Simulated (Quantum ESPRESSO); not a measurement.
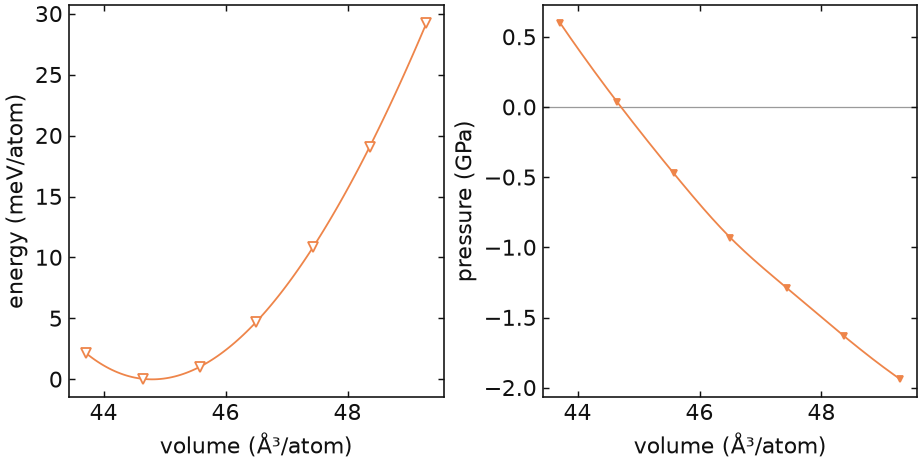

The picture above shows the energy and pressure against volume for CuCl₂, space group I4/mmm (No. 139).

Cell as given: a = 7.565 Å, b = 7.565 Å, c = 7.565 Å, α = 145.32°, β = 145.32°, γ = 49.86°; 3 atoms.

Calculation (Quantum ESPRESSO 7.5): plane-wave DFT, no spin polarisation; energies at scaled volumes of the given cell, shape and fractions fixed, counted from the fit's minimum, third-order Birch-Murnaghan fit. Level: PBEsol.

k mesh 8×8×8; occupations Fermi–Dirac; smearing width 0.05 eV; potentials GBRV 1.5 PBEsol; wave cutoff 761.9 eV; density cutoff 6095 eV.

Tabulate the plotted points.

```csv
volume (Å³/atom),energy (meV/atom),pressure (GPa)
43.71,2.14,0.60
44.64,0.04,0.04
45.57,1.02,-0.47
46.50,4.73,-0.93
47.43,10.84,-1.29
48.36,19.10,-1.63
49.29,29.25,-1.94
```

Note: the atomic fractions, and in a volume scan the shape, are frozen while scaling, which makes layered, chain and framework solids too stiff.

Time and hardware: the PBEsol equation of state behind this (3 atoms in its input) took 30 min on 2 MPI ranks of Arm Neoverse V2. Command: `OMP_NUM_THREADS=1 mpirun -n 2 pw.x -nk 2 -in pw.in > pw.out`. The host was shared, so the time is rough.
